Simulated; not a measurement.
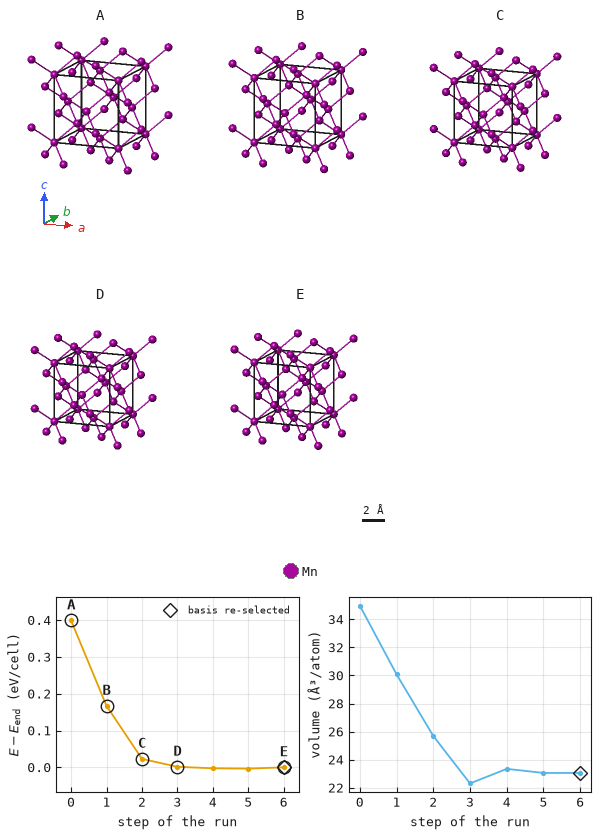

Frames of a relaxation of solid Mn (a generated structure, set up in Fd-3m), marked on the history of the run. Style: ball-and-stick. Shown: the conventional cell (4 times the calculation's cell), slightly off an axis. Lengths and directions refer to the drawn axes.

Case: Sn → Mn on all its sites, cell and atoms relaxed.

Method: DFT PBEsol, scalar-relativistic, plane waves, PAW. Settings: plane-wave cutoff 420 eV; k-point mesh 12 × 12 × 12; occupations gaussian; smearing width 0.1 eV; collinear spin; cell and atoms relaxed; force threshold 0.01 eV/Å; at most 60 steps.

Describe the path.

The atoms keep their places relative to the cell (all moves are under 0.005 Å). The volume changes by −34.1 %, with a = b = c 6.541 → 5.693 Å (−13.0 %). Near-neighbour distances that change, for instance: Mn–Mn 2.832 → 2.465 Å. The space group stays Fd-3m (No. 227). Over 5 accepted moves (6 points after the start) the energy falls by 0.399 eV per cell of the calculation. All forces vanish by symmetry, so only the cell relaxes. Pressure: −4.10 GPa at the start and −0.06 GPa at the end. At 1 point the geometry stayed and the basis and grid were re-selected for the new cell (energy shift of 3.5 meV per cell of the calculation at most each time). The run may lie on a higher electronic state than the lowest, so the end point isn't shown to be the ground-state structure. Energy changes below include the shifts from bases selected anew. From step 0 to 1: volume −14.0 %, energy −0.232 eV per cell of the calculation. From step 1 to 2: volume −14.6 %, energy −0.144 eV per cell of the calculation. From step 2 to 3: volume −13.2 %, energy −21.5 meV per cell of the calculation. From step 3 to 6: volume +3.4 %, energy −1.5 meV per cell of the calculation.

The PBEsol cell relaxation behind this (2 atoms in its input) took 2.9 min of wall time on one thread of Arm Neoverse N1, with a peak memory of 0.47 GiB. Launch command: `dft run input.yaml --threads 1 --pin off --max-ram 2560MiB --backend cpu --events-out ev --progress --plain --runs-dir out`. The host was shared, and the program was a development build.
